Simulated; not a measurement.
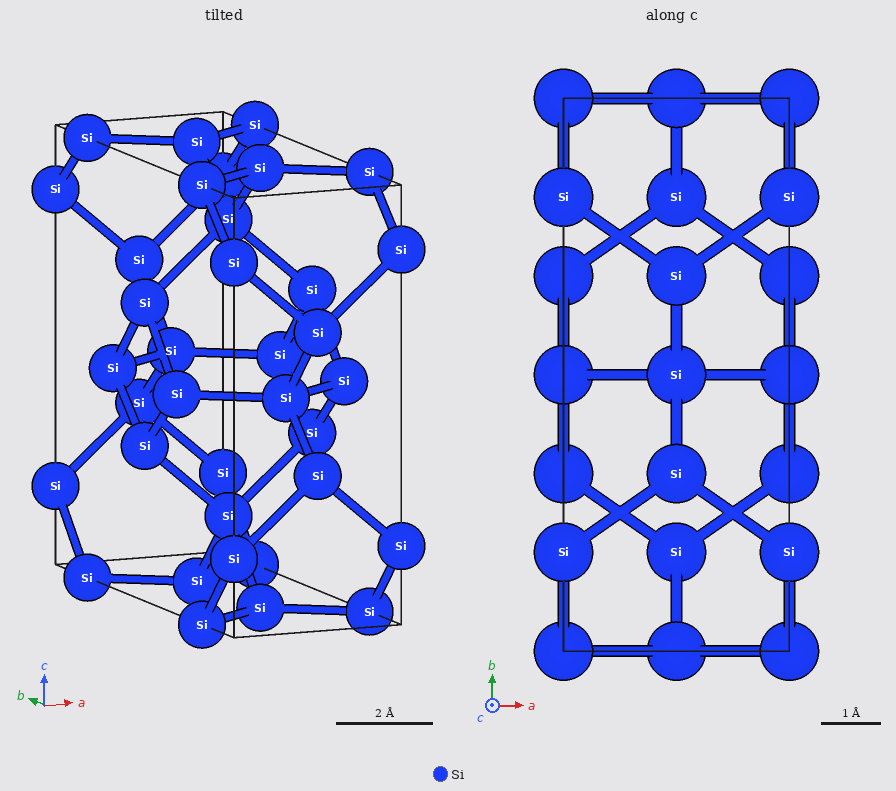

The image is a ball-and-stick drawing of a crystal, viewed slightly off an axis and along the c axis. The conventional unit cell is outlined; an atom on or near a face, edge or corner is repeated at each equivalent position. Cell: a = 3.845 Å, b = 9.406 Å, c = 9.406 Å, α = 90.00°, β = 90.00°, γ = 90.00°.

What structure is drawn here?

- The element is silicon.
- The structure has Fmm2 (No. 42) symmetry and a face-centred orthorhombic lattice.
- The cell holds 16 atoms.
- Taking every contact within bonding distance, one finds Si 4.

The model was built from a structure listed in the Materials Project. The cell was then strained or its atoms displaced on purpose. A calculation with the program used it as input.

At this level of theory the run's own cell isn't at rest (force components up to 3.1 eV/Å), so its distances can differ from those at equilibrium, the more so the softer the solid.

Cost: the LDA single point behind this (4 atoms in its input) took 33 s of wall time on one thread of Intel Xeon at 2.5 GHz (Skylake/Cascade Lake), with a peak memory of 0.49 GiB. The host was shared, and the program was a development build.
